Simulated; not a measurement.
## What a change does: single-point calculation on TaN

System: TaN (2 atoms in the cell).
Method of run A: DFT PBEsol, scalar-relativistic, plane waves, PAW, no spin polarisation.

The structure derives from an entry of the Crystallography Open Database. Text and figures count atoms from 1; the logs count them from 0 in places.

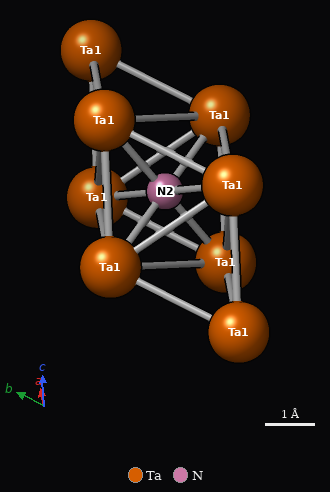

The input geometry (ball-and-stick view of the reduced cell, seen at an oblique angle; atoms are numbered from 1 in the order of the input). Near neighbours in the crystal (not all of them lie inside the picture): Ta has 6 N at 2.19 to 2.20 Å and 12 Ta at 3.07 to 3.14 Å; N has 6 Ta at 2.19 to 2.20 Å.

**Input, run A**
```yaml
crystal:
  lattice:
    - [3.1393031393, -3.69e-08, -0.0006334289]
    - [-1.5696516016, 2.7187163241, 0.0]
    - [1.5691506159, 0.9059495305, 2.4746518319]
  atoms:
    - { symbol: Ta, position: [0.0, 0.0, 0.0] }
    - { symbol: "N", position: [0.0, 0.5, 0.5] }
basis:
  ecutwfc: 420
kpoints:
  mp_grid: { grid: [12, 12, 14] }
hamiltonian:
  xc: pbesol
scf:
  occupations: { method: gaussian, width: 0.1 }
output:
  forces: true
  stress: true
  eigenvalues: true
```

Launched with:
```bash
dft run input.yaml --threads 2 --pin off --max-ram 5120MiB --backend cpu --events-out ev --progress --plain --runs-dir out
```

Hardware: 2 threads of Arm Neoverse V2, 128 GiB of memory available, shared host.

**Output, shortened to warnings, some set-up lines, iterations and results (run A)**
```
Basis set: ecut = 420 eV, 411 PW (Γ), exchange–correlation on 48×48×48 points (8 copies of the dense FFT grid, shifted against one another)
Symmetry: 4 space group operations
k-points: 554 of 2016
Initial density: superposition of atomic densities (neutral atoms: chi_scale 0, normalization atom), corrected by the library's trained network
[...]
SCF iter   1: F=—  HF=-10187.065274 eV  |F-HF|=—  |Δ(HF+E_count)|=         —  Δρ=1.41e-2  dr2=4.31e-2  ethr=1.77e-3  ⟨swp⟩=5.6  Hψ=84997  notcnv=0  defer=367
SCF iter   2: F=—  HF=-10187.059221 eV  |F-HF|=—  |Δ(HF+E_count)|=   6.05e-3  Δρ=9.19e-3  dr2=2.00e-2  ethr=2.40e-4  ⟨swp⟩=1.0  Hψ=13850  notcnv=0  defer=367
SCF iter   3: F=—  HF=-10187.054415 eV  |F-HF|=—  |Δ(HF+E_count)|=   4.81e-3  Δρ=8.92e-4  dr2=1.24e-4  ethr=1.11e-4  ⟨swp⟩=2.1  Hψ=9881  notcnv=0  defer=368
SCF iter   4: F=—  HF=-10187.054349 eV  |F-HF|=—  |Δ(HF+E_count)|=   6.61e-5  Δρ=1.12e-4  dr2=3.29e-6  ethr=6.91e-7  ⟨swp⟩=2.4  Hψ=12734  notcnv=0  defer=368
SCF iter   5: F=—  HF=-10187.054347 eV  |F-HF|=—  |Δ(HF+E_count)|=   1.86e-6  Δρ=1.47e-5  dr2=1.88e-8  ethr=1.83e-8  ⟨swp⟩=2.8  Hψ=12330  notcnv=0  defer=368
SCF iter   6: F=-10187.054347 eV  HF=-10187.054347 eV  |F-HF|=2.44e-10  |Δ(HF+E_count)|=   3.17e-9  Δρ=1.91e-6  dr2=1.44e-10  ethr=1.05e-10  ⟨swp⟩=6.0  Hψ=41022  notcnv=0
SCF 1 converged in 6 iterations: F = -10187.054347 eV  dr2 = 1.44e-10
SCF converged after 6 iterations
Free energy (F): -10187.054347 eV
Harris-Foulkes:  -10187.054347 eV  (|F-HF|=2.44e-10)
Internal energy: -10187.049980 eV  (E = F + TS)
E sigma→0 (E₀):  -10187.052164 eV
Entropy (-TS):   -0.004367 eV (-2.183 meV/atom)
Fermi energy:    21.677782 eV
--- Per-component energies (eV) ---
  E_band       = -44.141220
  E_kinetic    = 500.945008
  E_local      = -580.247359  (includes V_loc(G=0)·N_el)
  E_nonlocal   = 62.836212
  E_hartree    = 194.737848
  E_xc         = -278.218577
  E_vxc        = -282.111258  (∫ρ·V_xc dr)
  E_paw        = -8395.493265  (= ΣΔE_a)
  E_vpaw       = -135.039707  (= ΣTr[D̂ρ^β])
  E_aug_tail   = 0.000202  (compensation charges beyond the density's cutoff)
  E_ewald      = -1691.851794
  E_core_change = 0.241745  (= ΣΔE_core)
  E_smearing   = -0.004367  (= −TS)
  E_closure    = 0.000000  (closes the sum)
  Σ components = -10187.054347   (vs F -10187.054347, Δ=0.00e0)
--- Forces (eV/Å), atoms counted from 1 ---
  atom   1  Ta     0.00000000     0.00000000     0.00000000
  atom   2  N      0.00000000     0.00000000     0.00000000
  max |Σ_I F_I| component: 0.00e0 eV/Å
--- Stress (GPa, compression-positive) ---
       -4.407004       0.058881      -0.040494
        0.058881      -4.474995      -0.023379
       -0.040494      -0.023379      -0.033208
  P = ⅓ Tr σ = -2.9717 GPa (-29.717 kbar)
```

For run B the input was changed thus:
```diff
+  mixing: { algorithm: anderson, beta: 0.2 }
```

Predict how the results change.

Both reach the same energy, so the change doesn't alter the result. The SCF takes 8 iterations against 6.

**Output, shortened to warnings, some set-up lines, iterations and results (run B)**
```
Basis set: ecut = 420 eV, 411 PW (Γ), exchange–correlation on 48×48×48 points (8 copies of the dense FFT grid, shifted against one another)
Symmetry: 4 space group operations
k-points: 554 of 2016
Initial density: superposition of atomic densities (neutral atoms: chi_scale 0, normalization atom), corrected by the library's trained network
[...]
SCF iter   1: F=—  HF=-10187.065274 eV  |F-HF|=—  |Δ(HF+E_count)|=         —  Δρ=1.41e-2  dr2=4.31e-2  ethr=1.77e-3  ⟨swp⟩=5.6  Hψ=84997  notcnv=0  defer=367
SCF iter   2: F=—  HF=-10187.058547 eV  |F-HF|=—  |Δ(HF+E_count)|=   6.73e-3  Δρ=8.93e-3  dr2=1.75e-2  ethr=2.40e-4  ⟨swp⟩=1.0  Hψ=13850  notcnv=0  defer=367  κ⁻¹=1.0e0(r=1)
SCF iter   3: F=—  HF=-10187.054337 eV  |F-HF|=—  |Δ(HF+E_count)|=   4.21e-3  Δρ=1.63e-3  dr2=2.61e-4  ethr=9.72e-5  ⟨swp⟩=2.1  Hψ=10096  notcnv=0  defer=367  κ⁻¹=6.0e-5(r=2)
SCF iter   4: F=—  HF=-10187.054346 eV  |F-HF|=—  |Δ(HF+E_count)|=   9.57e-6  Δρ=6.95e-4  dr2=4.46e-5  ethr=1.45e-6  ⟨swp⟩=2.6  Hψ=11673  notcnv=0  defer=368  κ⁻¹=1.1e-5(r=3)
SCF iter   5: F=—  HF=-10187.054345 eV  |F-HF|=—  |Δ(HF+E_count)|=   1.11e-6  Δρ=2.50e-4  dr2=4.68e-6  ethr=2.48e-7  ⟨swp⟩=2.1  Hψ=10391  notcnv=0  defer=368  κ⁻¹=5.5e-6(r=4)
SCF iter   6: F=—  HF=-10187.054347 eV  |F-HF|=—  |Δ(HF+E_count)|=   1.99e-6  Δρ=4.06e-5  dr2=1.76e-7  ethr=2.60e-8  ⟨swp⟩=2.0  Hψ=11775  notcnv=0  defer=368  κ⁻¹=3.5e-9(r=5)
SCF iter   7: F=—  HF=-10187.054347 eV  |F-HF|=—  |Δ(HF+E_count)|=   4.24e-8  Δρ=5.32e-5  dr2=4.15e-7  ethr=5.56e-10  ⟨swp⟩=8.3  Hψ=41210  notcnv=0  κ⁻¹=1.9e-9(r=6)
SCF iter   8: F=-10187.054347 eV  HF=-10187.054347 eV  |F-HF|=1.38e-10  |Δ(HF+E_count)|=   2.65e-8  Δρ=1.61e-6  dr2=2.55e-10  ethr=5.56e-10  ⟨swp⟩=2.8  Hψ=31045  notcnv=0
SCF 1 converged in 8 iterations: F = -10187.054347 eV  dr2 = 2.55e-10
SCF converged after 8 iterations
Stability not checked: this state was not tested for a lower state beside it, because the mixer in use, unlike msr1, does not test its closes by its own steps (another_mixer; see scf.mixing.algorithm and scf.lower_state_search)
Free energy (F): -10187.054347 eV
Harris-Foulkes:  -10187.054347 eV  (|F-HF|=1.38e-10)
Internal energy: -10187.049980 eV  (E = F + TS)
E sigma→0 (E₀):  -10187.052164 eV
Entropy (-TS):   -0.004367 eV (-2.183 meV/atom)
Fermi energy:    21.677776 eV
--- Per-component energies (eV) ---
  E_band       = -44.141323
  E_kinetic    = 500.945005
  E_local      = -580.247366  (includes V_loc(G=0)·N_el)
  E_nonlocal   = 62.836201
  E_hartree    = 194.737871
  E_xc         = -278.218576
  E_vxc        = -282.111255  (∫ρ·V_xc dr)
  E_paw        = -8395.493270  (= ΣΔE_a)
  E_vpaw       = -135.039783  (= ΣTr[D̂ρ^β])
  E_aug_tail   = 0.000202  (compensation charges beyond the density's cutoff)
  E_ewald      = -1691.851794
  E_core_change = 0.241745  (= ΣΔE_core)
  E_smearing   = -0.004367  (= −TS)
  E_closure    = 0.000000  (closes the sum)
  Σ components = -10187.054347   (vs F -10187.054347, Δ=0.00e0)
--- Forces (eV/Å), atoms counted from 1 ---
  atom   1  Ta     0.00000000     0.00000000     0.00000000
  atom   2  N      0.00000000     0.00000000     0.00000000
  max |Σ_I F_I| component: 4.93e-32 eV/Å
--- Stress (GPa, compression-positive) ---
       -4.406969       0.058861      -0.040447
        0.058861      -4.474937      -0.023352
       -0.040447      -0.023352      -0.033185
  P = ⅓ Tr σ = -2.9717 GPa (-29.717 kbar)
```

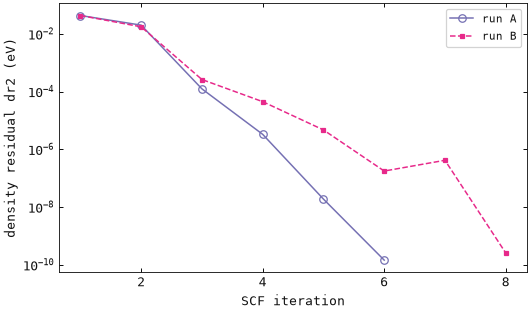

Convergence of the two runs: density residual dr2 against the SCF iteration. Run A takes 6 iterations in all, and run B takes 8.

**The two runs side by side**

| quantity | run A | run B |
| --- | --- | --- |
| outcome | converged | converged |
| free energy per atom (eV) | −5093.5272 | −5093.5272 |
| energy per atom, smearing taken to zero (eV) | −5093.5261 | −5093.5261 |
| gap on the mesh (eV) | 0.00 | 0.00 |
| pressure (GPa) | −2.97 | −2.97 |
| largest force (eV/Å) | 0.000 | 0.000 |
| SCF iterations | 6 | 8 |
| irreducible k-points | 554 | 554 |
| plane waves at Γ | 411 | 411 |
| wall time (shared host) | 6.1 s | 7 s |

For both runs: Spin–orbit coupling is left out, which matters for Ta.
